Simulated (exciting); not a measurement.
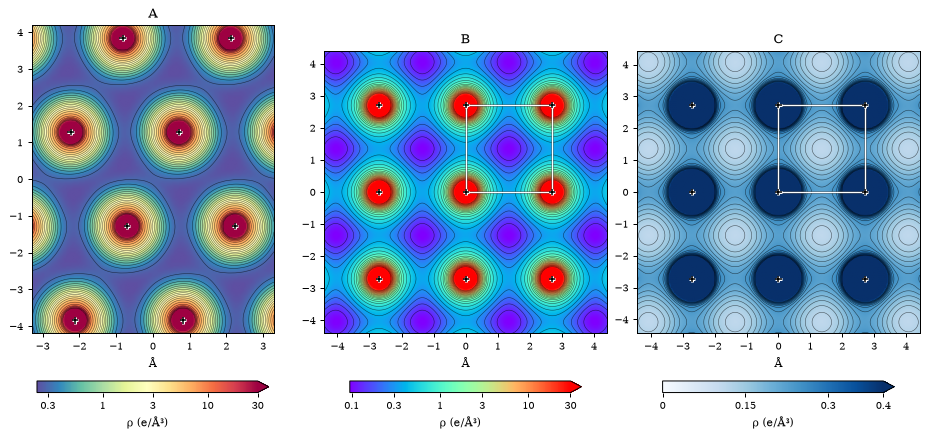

The electron density of 3 systems, each on a plane through atoms (crosses mark nuclei in the plane).

Theory: exciting, Kohn-Sham DFT of a periodic cell, PBEsol, all-electron LAPW+lo, shipped species files.

System 1: As, the (001) plane of the conventional cell. Space group Pm-3m; a cell that goes back to a database of computed crystals (as listed there, or changed since), not necessarily the ambient phase.

System 2: Al, the (100) plane of the conventional cell. Space group Pm-3m; a generated structure, not necessarily the stable one.

```
Al
1.0
     2.72176    0.00000    0.00000
     0.00000    2.72176    0.00000
     0.00000    0.00000    2.72176
Al
1
Direct
  0.00000 0.00000 0.00000
```

System 3: Mo, the (111) plane of the conventional cell. Space group P-1.

Match each panel to its system.

Panel A is system 3, Mo: the plane holds Mo. Panel B is system 1, As: the plane holds As. As–As (2.70 Å): ρ is about 0.35 e/Å³ halfway. Panel C is system 2, Al: the plane holds Al. Al–Al (2.72 Å): ρ is about 0.22 e/Å³ halfway.

Cost: 3 timed runs behind this (PBEsol single point) took 17 s to 4.8 min of wall time each, on one thread of various AMD EPYC and Arm Neoverse processors. Launch command: `OMP_NUM_THREADS=1 exciting_smp`. The hosts were shared with other jobs.
